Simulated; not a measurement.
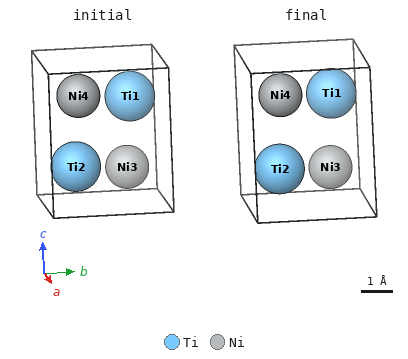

The structure of crystalline TiNi (set up in P2_1/m) before (left) and after (right) a relaxation, at one scale.

A spheres-only model of the cell of the calculation, seen slightly off an axis.

Computed with an electronic-structure code, DFT r2SCAN, scalar-relativistic, plane waves, PAW. Set-up: plane-wave cutoff 500 eV; k-point mesh 14 × 10 × 10; occupations gaussian; smearing width 0.1 eV; no spin polarisation; cell and atoms relaxed; force threshold 0.005 eV/Å; at most 80 steps.

Summarise the run.

The run was cut off at its time limit before it had confirmed the relaxation, so the last structure need not be the relaxed one. After 12 accepted moves (15 points after the start) the energy has fallen by 4.8 meV per cell of the calculation. Largest force component: 0.052 eV/Å at the start, 0.004 eV/Å at the end. The pressure goes from −0.10 to 0.02 GPa. The line search rejected the trial steps at points 8, 12 of the run, counted from 0. The SCF was repeated once at an unchanged geometry on a basis and grid sized afresh for the cell, which shifted the energy by 0.7 meV per cell of the calculation at most. The largest moves relative to the cell, 0.098 Å, are those of Ti1 and Ti2. Ti1 goes along −a. By element the largest moves are Ti 0.098 Å, Ni 0.079 Å. The volume changes by +0.3 %, with a 2.890 → 2.905 Å (+0.5 %), b 4.014 → 3.973 Å (−1.0 %), c 4.742 → 4.907 Å (+3.5 %), β 101.3° → 107.3°. Some distances before and after: Ti1–Ti2 3.392 → 3.182 Å, Ti1–Ti2 (another image) 3.019 → 3.186 Å, Ti1–Ni3 2.531 → 2.579 Å, Ti1–Ni4 2.551 → 2.518 Å. The space group (tolerance 0.01 Å) goes from P2_1/m (No. 11) to Cmcm (No. 63). Cost: 28 min on 1 thread of Arm Neoverse V2 (shared host), peak memory 1.1 GiB.

Limits of the set-up: an element that often carries a moment was run without spin polarisation.
